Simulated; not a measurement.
Single-point calculation, with input and output: CdO

System: CdO (2 atoms in the cell).
Method: DFT, r2SCAN, plane waves, PAW, no spin polarisation.

The structure derives from an entry of the Crystallography Open Database. The geometry comes from this level: r2SCAN. It belongs to a series of runs on one base structure; here: scf.mixing.ndim = 30. Figures and captions count atoms from 1; the log counts them from 0 in places.

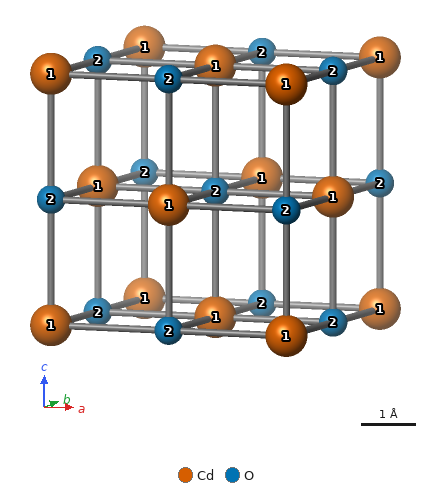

Fig. 1: The structure as given in the input (ball-and-stick view of the cell 4 times as large as that of the calculation, set on its symmetry axes, seen slightly off an axis; atoms are numbered from 1 in the order of the input).

## Results in brief

```tsv
quantity	value
outcome	converged
space group (tolerance 0.01 Å)	Fm-3m (225)
electrons treated	26
free energy	−8836.6746 eV
Fermi energy	12.347 eV
band gap	0.09 eV
pressure	−0.01 GPa
largest force (length of the vector)	under 0.001 eV/Å
hardware	4 threads of Arm Neoverse V1, 24 GiB of memory available, shared host
wall time	0.65 s (CPU time 1.9 s)
peak memory	0.35 GiB
```

## Remarks

Settings chosen away from the usual ones: scf.mixing.ndim = 30.

## Input file
```yaml
crystal:
  lattice:
    - [0.0, 2.3530040401, 2.3530040401]
    - [2.3530040401, 0.0, 2.3530040401]
    - [2.3530040401, 2.3530040401, 0.0]
  atoms:
    - { symbol: Cd, position: [0.0, 0.0, 0.0] }
    - { symbol: O, position: [0.5, 0.5, 0.5] }
kpoints:
  mp_grid: { grid: [6, 6, 6] }
hamiltonian:
  xc: r2scan
scf:
  occupations: { method: fermi_dirac, width: 0.02 }
  n_extra_bands: 4
  mixing: { ndim: 30 }
  max_iter: 50
output:
  forces: true
  stress: true
  eigenvalues: true
```

Launched with:
```bash
dft run input.yaml --threads 4 --pin off --max-ram 3686MiB --backend cpu --events-out ev --progress --plain --runs-dir out
```

## Log
```
scf.n_extra_bands = 4 over 13 filled bands (N_el = 26.0): the run solves 17 bands
Engine: dft, aarch64-unknown-linux-gnu
Pseudopotentials: kind: paw
Pseudopotential: Cd, paw, valence charge 20, recommended cutoff 500 eV (meta_gga), Cd.paw
Pseudopotential: O, paw, valence charge 6, recommended cutoff 500 eV (meta_gga), O.paw
Functional definition: r2SCAN
  parameter k0 = 0.174
  parameter k1 = 0.065
  parameter a1 = 4.9479
  exchange = r2scan_x(k0 = k0, k1 = k1, a1 = a1)
  correlation = r2scan_c
Crystal: 2 atoms, lattice volume = 26.055 Å³
Basis set: ecut = 500 eV, 645 PW (Γ), exchange–correlation on 100×100×100 points (64 copies of the dense FFT grid, shifted against one another)
Bands: 17, of which v1, the nominal top of the filled ones, is band 13 counted from 1 (12 counted from 0)
Symmetry: 48 space group operations
Space group: Fm-3m (ITA 225), of the structure as read, at distance tolerance 3.0e-5 Å
k-points: 16 of 216
Non-local potential: Cd, projectors of the file, l = 0: 3, l = 1: 2, l = 2: 2, l = 3: 1
Non-local potential: O, projectors of the file, l = 0: 2, l = 1: 2, l = 2: 1
PAW form: soft (Blöchl's): semilocal exchange-correlation on the pseudo side does not see the compensation charge
PAW frozen core: Cd, regenerated for the run's functional (the file was generated under x = pbe(κ = 0.804, μ = 0.2195149727645171), c = pbe(β = 0.06672455060314922))
PAW frozen core: O, regenerated for the run's functional (the file was generated under x = pbe(κ = 0.804, μ = 0.2195149727645171), c = pbe(β = 0.06672455060314922))
PAW one-centre angular grid: Cd, 590 points (default); XC on 160 Gauss nodes
PAW one-centre angular grid: O, 302 points (default); XC on 160 Gauss nodes
Initial density: superposition of atomic densities (neutral atoms: chi_scale 0, normalization atom), corrected by the library's trained network
Initial wavefunctions: pseudopotential atomic-orbital guess
Functional: x = r2scan, c = r2scan; τ floored in thin density (d = 2e-4 eV/Å³)
SCF iter   1: F=—  HF=-8836.656942 eV  |F-HF|=—  |Δ(HF+E_count)|=         —  Δρ=1.21e-2  dr2=3.46e-2  dr2_τ=5.59e-2  ethr=1.77e-3  ⟨swp⟩=4.9  Hψ=1234  notcnv=0
preconditioner: auto → none  [insulator: Δε(μ)=0.179 eV  Ē_g=16.469 eV  σ=0.020 eV  W_gap=0.96  n_scr=14 (ndim 30)  ℏωp=30.9 eV  f_vac=0.001  D(μ)=0.03/eV (n_scr^D=0)  ε∞_Penn≈4.5]
SCF iter   2: F=—  HF=-8836.675532 eV  |F-HF|=—  |Δ(HF+E_count)|=   1.86e-2  Δρ=8.02e-3  dr2=7.33e-3  dr2_τ=2.54e-3  ethr=1.33e-4  ⟨swp⟩=2.2  Hψ=613  notcnv=0
SCF iter   3: F=—  HF=-8836.674732 eV  |F-HF|=—  |Δ(HF+E_count)|=   8.01e-4  Δρ=3.35e-3  dr2=1.93e-3  dr2_τ=2.79e-4  ethr=2.82e-5  ⟨swp⟩=2.2  Hψ=477  notcnv=0
SCF iter   4: F=—  HF=-8836.674625 eV  |F-HF|=—  |Δ(HF+E_count)|=   1.07e-4  Δρ=1.44e-3  dr2=3.05e-4  dr2_τ=3.24e-5  ethr=7.44e-6  ⟨swp⟩=2.4  Hψ=372  notcnv=0
SCF iter   5: F=—  HF=-8836.674610 eV  |F-HF|=—  |Δ(HF+E_count)|=   1.49e-5  Δρ=3.54e-4  dr2=1.71e-5  dr2_τ=3.72e-6  ethr=1.17e-6  ⟨swp⟩=2.2  Hψ=485  notcnv=0
SCF iter   6: F=—  HF=-8836.674620 eV  |F-HF|=—  |Δ(HF+E_count)|=   9.80e-6  Δρ=7.52e-5  dr2=9.89e-7  dr2_τ=1.08e-7  ethr=6.58e-8  ⟨swp⟩=2.5  Hψ=377  notcnv=0
SCF iter   7: F=—  HF=-8836.674620 eV  |F-HF|=—  |Δ(HF+E_count)|=   1.01e-7  Δρ=2.31e-5  dr2=1.40e-7  dr2_τ=6.34e-9  ethr=3.81e-9  ⟨swp⟩=2.1  Hψ=482  notcnv=0
SCF iter   8: F=-8836.674620 eV  HF=-8836.674620 eV  |F-HF|=1.64e-9  |Δ(HF+E_count)|=   2.19e-8  Δρ=2.96e-6  dr2=2.33e-9  dr2_τ=6.90e-11  ethr=3.85e-10  ⟨swp⟩=4.1  Hψ=810  notcnv=0
SCF 1 converged in 8 iterations: F = -8836.674620 eV  dr2 = 2.33e-9
  greatest PAW one-centre occupation: 1.002 electrons in one spin orbital (limit 2), on the Cd atom at site 0 (counted from 0), in its partial waves of l = 1
```

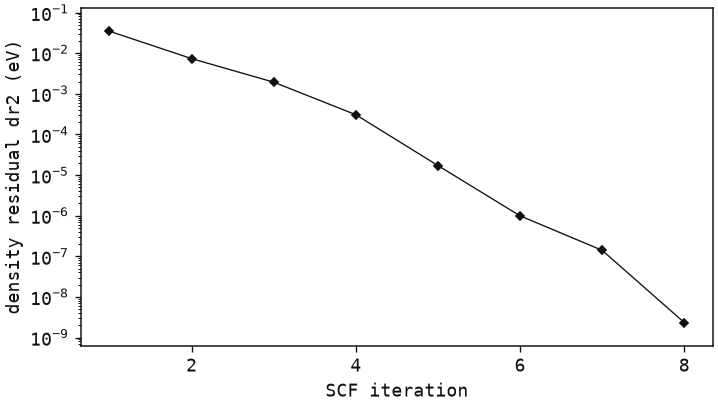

Fig. 2: Convergence of the self-consistent field: density residual dr2 against the SCF iteration. The residual falls at every step.

```
SCF converged after 8 iterations
Free energy (F): -8836.674620 eV
Harris-Foulkes:  -8836.674620 eV  (|F-HF|=1.64e-9)
Internal energy: -8836.674312 eV  (E = F + TS)
E sigma→0 (E₀):  -8836.674466 eV
Entropy (-TS):   -0.000308 eV (-0.154 meV/atom)
Fermi energy:    12.346862 eV
--- Per-component energies (eV) ---
  E_band       = -382.905130
  E_kinetic    = 681.687917
  E_local      = -3047.744695  (includes V_loc(G=0)·N_el)
  E_nonlocal   = 84.482315
  E_hartree    = 1413.630433
  E_xc         = -241.661617
  E_vxc        = -350.918929  (∫ρ·V_xc dr)
  E_paw        = -4268.030890  (= ΣΔE_a)
  E_vpaw       = -601.385076  (= ΣTr[D̂ρ^β])
  E_aug_tail   = 0.001095  (compensation charges beyond the density's cutoff)
  E_vtau       = 23.712679  (kinetic-family band-sum trace: ∫τ·v_τ [+ j·A + Jᵃ·Aᵃ] dr)
  E_ewald      = -3458.442159
  E_core_change = -0.596712  (= ΣΔE_core)
  E_smearing   = -0.000308  (= −TS)
  E_closure    = -0.000000  (closes the sum)
  Σ components = -8836.674620   (vs F -8836.674620, Δ=0.00e0)
--- Forces (eV/Å), atoms counted from 1 ---
  atom   1  Cd    -0.00000000     0.00000000    -0.00000000
  atom   2  O      0.00000000    -0.00000000    -0.00000000
  max |Σ_I F_I| component: 1.73e-29 eV/Å
--- Stress (GPa, compression-positive) ---
       -0.007454       0.000000       0.000000
       -0.000000      -0.007454       0.000000
        0.000000       0.000000      -0.007454
  P = ⅓ Tr σ = -0.0075 GPa (-0.075 kbar)
--- Band table (eV; the first three rows and the last of 16) ---
  k-point 0: bands = ["-90.8577", "-51.0430", "-51.0430", "-51.0430", "-5.9773", "5.3751", "5.3751", "5.3751", "5.6934", "5.6934", "10.9174", "10.9174", "10.9174", "12.3703", "27.4724", "30.0649", "30.0649"]
  k-point 1: bands = ["-90.8575", "-51.0471", "-51.0436", "-51.0436", "-5.8062", "5.2565", "5.3470", "5.3470", "5.5923", "5.5923", "9.4955", "11.2780", "11.2780", "14.2402", "25.0119", "28.3094", "28.3094"]
  k-point 2: bands = ["-90.8570", "-51.0551", "-51.0449", "-51.0449", "-5.4400", "4.8195", "4.9717", "4.9717", "5.7865", "5.7865", "8.5850", "11.9510", "11.9510", "16.3922", "21.6659", "25.9571", "25.9571"]
  k-point 15: bands = ["-90.8564", "-51.0559", "-51.0516", "-51.0495", "-5.3123", "5.0758", "5.3788", "5.5510", "6.0373", "6.2673", "8.7638", "9.6819", "10.3623", "18.2994", "21.6394", "22.4925", "24.6726"]
```
